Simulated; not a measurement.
Run report: MoS₂, single-point calculation

- system: MoS₂ (3 atoms in the cell)
- method: DFT PBE, spin-orbit coupling, plane waves, PAW

The structure derives from an entry of the Crystallography Open Database. It belongs to a series of runs on one base structure; here: volume × 0.96, atoms carried along. Figures and captions count atoms from 1; the log counts them from 0 in places.

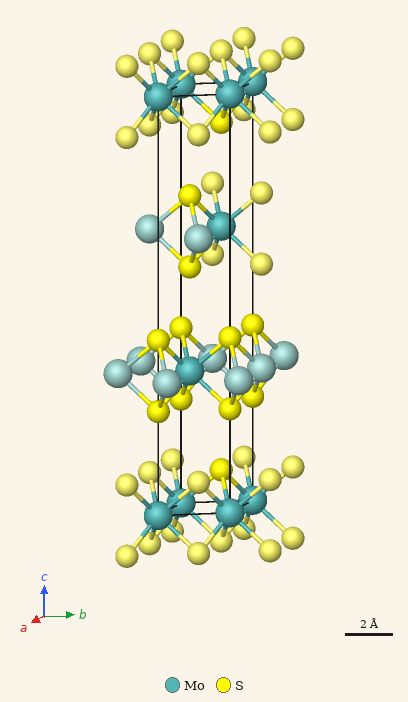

**Figure 1.** The structure as given in the input (ball-and-stick view of the cell 3 times as large as that of the calculation, set on its symmetry axes, seen slightly off an axis; neighbours outside the cell are drawn fainter). An atom can appear more than once, as a periodic image. Near neighbours in the periodic cell (some may lie outside the picture): Mo has 6 S at 2.37 Å; S has 3 Mo at 2.37 Å.

Input
```yaml
crystal:
  lattice:
    - [1.559595715, 0.9004330059, 6.0446761677]
    - [-1.559595715, 0.9004330059, 6.0446761677]
    - [0.0, -1.8008660118, 6.0446761677]
  atoms:
    - { symbol: Mo, position: [6.3122e-06, 6.3122e-06, 6.3122e-06] }
    - { symbol: S, position: [0.751693915, 0.751693915, 0.751693915] }
    - { symbol: S, position: [0.5815997728, 0.5815997728, 0.5815997728] }
basis:
  ecutwfc: 420
  ecutrho_ratio: 4
kpoints:
  mp_grid: { grid: [8, 8, 8] }
hamiltonian:
  xc: pbe
scf:
  occupations: { method: gaussian, width: 0.05 }
output:
  forces: true
  stress: true
  eigenvalues: true
  populations: true
  topological_invariants: true
magnetization:
  noncollinear: true
  spin_orbit: true
```

Launch command:
```bash
dft run input.yaml --threads 4 --pin off --max-ram 9216MiB --backend cpu --events-out ev --progress --plain --runs-dir out
```

The program's output
```
basis.fft_grid_basis auto: the FFT boxes are laid along the combinations [[1, 0, -1], [0, 1, -1], [0, 0, 1]] of the cell's own vectors, 3.119, 3.119 and 6.307 Å long. The dense box has 24×24×45 points. Along the cell's own vectors, as sized, it would have 45×45×45, 3.52 times as many. Of the 6 symmetry operations that the crystal satisfies within crystal.symmetry.tolerance (time reversal apart; of a slab, those that keep its plane) the dense box along the cell's own vectors carries 6, and the one as laid loses 4 of those. basis.fft_grid_basis: typed keeps the cell's own vectors: state it where this run's energies or levels are differenced outside the engine with another run's, or held beside a run that keeps those vectors.
band count auto-derived: 40 (N_el = 26.0; filled up to band 26; 34 without output.topological_invariants, output.pair_interaction, output.eigenstates.de_dk, output.active_space.bands or, under a hybrid functional, output.transmission)
Engine: dft, x86_64-unknown-linux-gnu
Pseudopotentials: kind: paw_fr
Pseudopotential: Mo, paw_fr, valence charge 14, recommended cutoff 420 eV (normal), Mo.paw#standard-fr
Pseudopotential: S, paw_fr, valence charge 6, recommended cutoff 420 eV (normal), S.paw#standard-fr
Functional definition: PBE
  parameter kappa = 0.804
  parameter beta = 0.06672455060314922
  exchange = pbe_x(kappa = kappa, mu = beta*pi^2/3)
  correlation = pbe_c(beta = beta)
non-collinear run that drives no moment, with spin-orbit: no starting moment large enough to seed its density (crystal.atoms[].spin), no starting occupations that ask for one, no magnetisation constraint and no magnetic field, so the semilocal B_xc is pinned to zero
Crystal: 3 atoms, lattice volume = 50.932 Å³
Basis set: ecut = 420 eV, 987 PW (Γ), FFT grids on a1−a3, a2−a3, a3, exchange–correlation on 48×48×90 points (8 copies of the dense FFT grid, shifted against one another)
Bands: 40, of which v1, the nominal top of the filled ones, is band 26 counted from 1 (25 counted from 0)
Symmetry: 6 space group operations + 6 with time reversal
Magnetic group: BNS 160.66 (UNI 1296), of the structure as read, at distance tolerance 3.7e-5 Å
k-points: 65 of 512 (time reversal used)
Projection manifold: j_resolved (fully-relativistic pseudo-atomic orbitals)
Non-local potential: Mo, projectors of the file, l = 0: 3, l = 1: 4, l = 2: 4, l = 3: 2
Non-local potential: S, projectors of the file, l = 0: 2, l = 1: 4, l = 2: 4
PAW form: soft (Blöchl's): semilocal exchange-correlation on the pseudo side does not see the compensation charge
PAW one-centre angular grid: Mo, 590 points (default); XC on 64 Gauss nodes
PAW one-centre angular grid: S, 110 points (default); XC on 64 Gauss nodes
Initial density: superposition of atomic densities (chi_scale 0.1, normalization cell, long waves kept (reshape's long-wave potential 0.07 eV rms))
Initial wavefunctions: pseudopotential atomic-orbital guess
Functional: x = pbe(κ = 0.804, μ = 0.2195149727645171), c = pbe(β = 0.06672455060314922)
SCF iter   1: F=—  HF=-6764.613900 eV  |F-HF|=—  |Δ(HF+E_count)|=         —  Δρ=6.13e-2  dr2=2.40e0  dr2_m=0.00e0 (ungated)  ethr=3.10e-3  |M|=0.00e0 ∫|m|=0.00e0 μB  |m|>n=0.0e0 m-floor=0.0e0 τ_xc=0.0e0  β_m=0.30  ⟨swp⟩=8.5  Hψ=14545  notcnv=0  defer=26
preconditioner: auto → none  [insulator: Δε(μ)=0.828 eV  Ē_g=11.031 eV  σ=0.050 eV  W_gap=1.00  n_scr=16 (ndim 8)  ℏωp=22.1 eV  f_vac=0.000  D(μ)=0.00/eV (n_scr^D=0)  ε∞_Penn≈5.0]
SCF iter   2: F=—  HF=-6763.947224 eV  |F-HF|=—  |Δ(HF+E_count)|=   6.67e-1  Δρ=2.85e-2  dr2=4.16e-1  dr2_m=0.00e0 (ungated)  ethr=3.10e-3  |M|=0.00e0 ∫|m|=0.00e0 μB  |m|>n=0.0e0 m-floor=0.0e0 τ_xc=0.0e0  β_m=0.37  ⟨swp⟩=2.6  Hψ=5012  notcnv=0  defer=386
SCF iter   3: F=—  HF=-6763.915077 eV  |F-HF|=—  |Δ(HF+E_count)|=   3.21e-2  Δρ=2.08e-2  dr2=4.19e-1  dr2_m=0.00e0 (ungated)  ethr=1.60e-3  |M|=0.00e0 ∫|m|=0.00e0 μB  |m|>n=0.0e0 m-floor=0.0e0 τ_xc=0.0e0  β_m=0.30  ⟨swp⟩=3.0  Hψ=3943  notcnv=0  defer=386
SCF iter   4: F=—  HF=-6763.858910 eV  |F-HF|=—  |Δ(HF+E_count)|=   5.62e-2  Δρ=1.16e-2  dr2=3.36e-2  dr2_m=0.00e0 (ungated)  ethr=1.60e-3  |M|=0.00e0 ∫|m|=0.00e0 μB  |m|>n=0.0e0 m-floor=0.0e0 τ_xc=0.0e0  β_m=0.45  ⟨swp⟩=2.0  Hψ=3647  notcnv=0  defer=390
SCF iter   5: F=—  HF=-6763.855773 eV  |F-HF|=—  |Δ(HF+E_count)|=   3.14e-3  Δρ=1.44e-3  dr2=5.39e-4  dr2_m=0.00e0 (ungated)  ethr=1.29e-4  |M|=0.00e0 ∫|m|=0.00e0 μB  |m|>n=0.0e0 m-floor=0.0e0 τ_xc=0.0e0  β_m=0.59  ⟨swp⟩=2.4  Hψ=2959  notcnv=0  defer=390
SCF iter   6: F=—  HF=-6763.855843 eV  |F-HF|=—  |Δ(HF+E_count)|=   6.93e-5  Δρ=2.72e-4  dr2=3.48e-5  dr2_m=0.00e0 (ungated)  ethr=2.07e-6  |M|=0.00e0 ∫|m|=0.00e0 μB  |m|>n=0.0e0 m-floor=0.0e0 τ_xc=0.0e0  β_m=0.61  ⟨swp⟩=2.6  Hψ=3915  notcnv=0  defer=390
SCF iter   7: F=—  HF=-6763.855856 eV  |F-HF|=—  |Δ(HF+E_count)|=   1.31e-5  Δρ=2.05e-4  dr2=7.14e-5  dr2_m=0.00e0 (ungated)  ethr=1.34e-7  |M|=0.00e0 ∫|m|=0.00e0 μB  |m|>n=0.0e0 m-floor=0.0e0 τ_xc=0.0e0  β_m=0.61  ⟨swp⟩=2.1  Hψ=3422  notcnv=0  defer=390
SCF iter   8: F=—  HF=-6763.855843 eV  |F-HF|=—  |Δ(HF+E_count)|=   1.28e-5  Δρ=4.54e-5  dr2=4.76e-7  dr2_m=0.00e0 (ungated)  ethr=1.34e-7  |M|=0.00e0 ∫|m|=0.00e0 μB  |m|>n=0.0e0 m-floor=0.0e0 τ_xc=0.0e0  β_m=0.64  ⟨swp⟩=2.0  Hψ=3150  notcnv=0  defer=390
SCF iter   9: F=-6763.855843 eV  HF=-6763.855843 eV  |F-HF|=1.31e-8  |Δ(HF+E_count)|=   2.73e-7  Δρ=8.43e-6  dr2=1.48e-8  dr2_m=0.00e0 (ungated)  ethr=3.85e-10  |M|=0.00e0 ∫|m|=0.00e0 μB  |m|>n=0.0e0 m-floor=0.0e0 τ_xc=0.0e0  ⟨swp⟩=12.6  Hψ=13008  notcnv=0
Converged-ψ floor refinement (derivative, response, wavefunction or occupation consumer): ⟨swp⟩=6.6  Hψ=19214  notcnv=0
SCF 1 converged in 9 iterations: F = -6763.855843 eV  dr2 = 1.48e-8
  greatest PAW one-centre occupation: 0.998 electrons in one spin orbital (limit 2), on the Mo atom at site 0 (counted from 0), in its partial waves of l = 0
NSCF: frozen V_eff on 60 k-points
SCF converged after 9 iterations
Magnetization: |M| = 0.0000 μB,  M = (+0.0000, +0.0000, +0.0000) μB
Absolute magnetization: 0.0000 μB (∫|m|)
  site 0: m = (+0.0000, +0.0000, +0.0000) μB, |m| = 0.0000 μB  (R = 0.98 Å)
  site 1: m = (+0.0000, +0.0000, +0.0000) μB, |m| = 0.0000 μB  (R = 0.98 Å)
  site 2: m = (+0.0000, +0.0000, +0.0000) μB, |m| = 0.0000 μB  (R = 0.98 Å)
Free energy (F): -6763.855843 eV
Harris-Foulkes:  -6763.855843 eV  (|F-HF|=1.31e-8)
Internal energy: -6763.855843 eV  (E = F + TS)
E sigma→0 (E₀):  -6763.855843 eV
Fermi energy:    12.297603 eV
--- Per-component energies (eV) ---
  E_band       = -137.150969
  E_kinetic    = 660.310571
  E_local      = -1913.106866  (includes V_loc(G=0)·N_el)
  E_nonlocal   = 199.136346
  E_hartree    = 738.641904
  E_xc         = -380.092197
  E_vxc        = -407.166822  (∫ρ·V_xc dr)
  E_paw        = -4402.780588  (= ΣΔE_a)
  E_vpaw       = -153.608391  (= ΣTr[D̂ρ^β])
  E_aug_tail   = 0.000040  (compensation charges beyond the density's cutoff)
  E_ewald      = -1665.965052
  E_smearing   = -0.000000  (= −TS)
  E_closure    = -0.000000  (closes the sum)
  Σ components = -6763.855843   (vs F -6763.855843, Δ=0.00e0)
--- Forces (eV/Å), atoms counted from 1 ---
  atom   1  Mo     0.00000000     0.00000000     0.00086948
  atom   2  S      0.00000000     0.00000000     0.69296009
  atom   3  S     -0.00000000    -0.00000000    -0.69384241
  max |Σ_I F_I| component: 1.28e-5 eV/Å
--- Stress (GPa, compression-positive) ---
        9.722645       0.000000       0.000000
        0.000000       9.722645       0.000000
        0.000000       0.000000      10.430889
  P = ⅓ Tr σ = 9.9587 GPa (99.587 kbar)
--- Band table (eV; the first three rows and the last of 65) ---
  k-point 0: bands = ["-49.7198", "-49.7198", "-25.4578", "-25.4578", "-23.0514", "-23.0514", "-22.8521", "-22.8521", "-3.5308", "-3.5308", "-1.7022", "-1.7022", "4.5536", "4.5536", "8.2858", "8.2858", "8.3540", "8.3540", "9.4419", "9.4419", "9.5293", "9.5293", "10.4624", "10.4624", "10.5960", "10.5960", "13.8660", "13.8660", "13.9481", "13.9481", "14.3554", "14.3554", "14.3583", "14.3583", "17.5012", "17.5012", "19.9719", "19.9719", "20.6137", "20.6137"]
  k-point 1: bands = ["-49.7125", "-49.7125", "-25.4760", "-25.4760", "-23.0609", "-23.0609", "-22.8965", "-22.8965", "-3.2758", "-3.2758", "-1.6285", "-1.6284", "4.8392", "4.8397", "7.8245", "7.8258", "8.5812", "8.5822", "8.7067", "8.7110", "9.1151", "9.1162", "10.4183", "10.4250", "10.7988", "10.8000", "13.6195", "13.6246", "13.8655", "13.8733", "14.0798", "14.1005", "14.3073", "14.3274", "18.5471", "18.5476", "20.4934", "20.5002", "20.8857", "20.8891"]
  k-point 2: bands = ["-49.6950", "-49.6950", "-25.5229", "-25.5229", "-23.1077", "-23.1077", "-22.9733", "-22.9733", "-2.5971", "-2.5962", "-1.4329", "-1.4315", "5.3520", "5.3539", "6.9953", "7.0094", "7.5285", "7.5485", "8.4151", "8.4159", "9.2517", "9.2530", "10.0790", "10.0925", "10.2131", "10.2147", "13.0138", "13.0296", "13.6622", "13.6654", "14.5146", "14.5169", "14.9345", "14.9393", "19.2805", "19.2875", "20.0330", "20.0532", "20.9134", "20.9207"]
  k-point 64: bands = ["-49.7198", "-49.7198", "-25.4578", "-25.4578", "-23.0515", "-23.0515", "-22.8521", "-22.8521", "-3.2223", "-3.2223", "-2.2219", "-2.2219", "5.6821", "5.6821", "8.0635", "8.0635", "8.2694", "8.2694", "8.3415", "8.3415", "9.4788", "9.4788", "9.5634", "9.5634", "11.8318", "11.8318", "13.9807", "13.9807", "14.0540", "14.0540", "14.1933", "14.1933", "14.2039", "14.2039", "17.5285", "17.5285", "20.4927", "20.4927", "21.6934", "21.6934"]
--- Löwdin populations: 3 sites ---
  site symbol       q [e]
     0     Mo     13.7199
     1      S      6.0351
     2      S      6.0395
  spilling = 0.007904 (of n_electrons = 26.000000)
--- Topological invariants of the lowest 26 bands, as many as the electrons (of this functional, at the state reached) ---
  Z2 = 0;(000)
  bands 26 and 27 are separated throughout the zone, as estimated from the states at the SCF's k-points
  smallest direct gap kept (no minimum is searched for): 1.8239 eV, known to 6.2e-4 eV, at k = (0.1296, 0.4954, 0.8125) in reciprocal vectors
  plane       ν
  k1 = 0      0
  k1 = 1/2    0
  k2 = 0      0
  k2 = 1/2    0
  k3 = 0      0
  k3 = 1/2    0
```

File populations.tsv
```
# site	symbol	l	j	q
# orbitals = lowdin
# n_electrons = 26.000000
# spilling = 0.007904
0	Mo	0_4S	0.5	1.963045
0	Mo	0_5S	0.5	0.517691
0	Mo	1_4P	0.5	1.997992
0	Mo	1_4P	1.5	3.995295
0	Mo	2_4D	1.5	2.139053
0	Mo	2_4D	2.5	3.106812
1	S	0_3S	0.5	1.755665
1	S	1_3P	0.5	1.436319
1	S	1_3P	1.5	2.843153
2	S	0_3S	0.5	1.755991
2	S	1_3P	0.5	1.437578
2	S	1_3P	1.5	2.845891
```

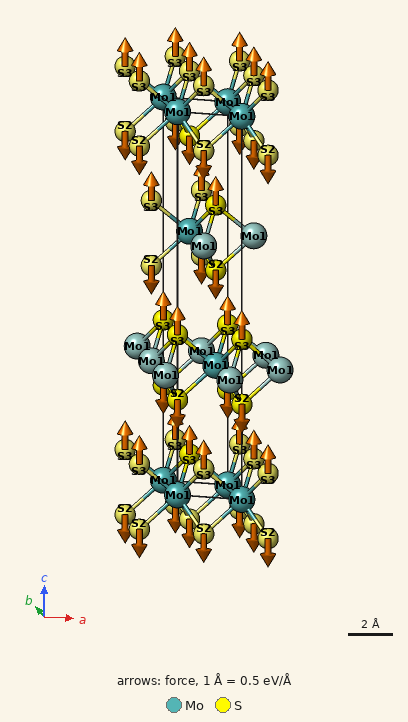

**Figure 2.** Forces on the atoms as orange arrows (ball-and-stick view of the cell 3 times as large as that of the calculation, set on its symmetry axes, seen slightly off an axis; neighbours outside the cell are drawn fainter; atoms are numbered from 1 in the order of the input). The largest act on S2, S3 (0.69 eV/Å). The geometry is not a stationary point of this energy.

Summary

- outcome: converged
- space group (tolerance 0.01 Å): R3m (160)
- electrons treated: 26
- free energy: −6763.8558 eV
- Fermi energy: 12.298 eV
- gap on the k-point mesh: 0.94 eV
- net moment of the cell: 0.00 μB
- integrated absolute moment: 0.00 μB
- pressure: 9.96 GPa
- largest force (length of the vector): 0.694 eV/Å
- hardware: 4 threads of Intel Xeon @ 2.50GHz (Skylake/Cascade Lake), 12 GiB of memory available, shared host
- wall time: 71 s (CPU time 4.5 min)
- peak memory: 0.91 GiB

The cell is under a pressure of 10.0 GPa at this level, so it is not at its volume of zero pressure.
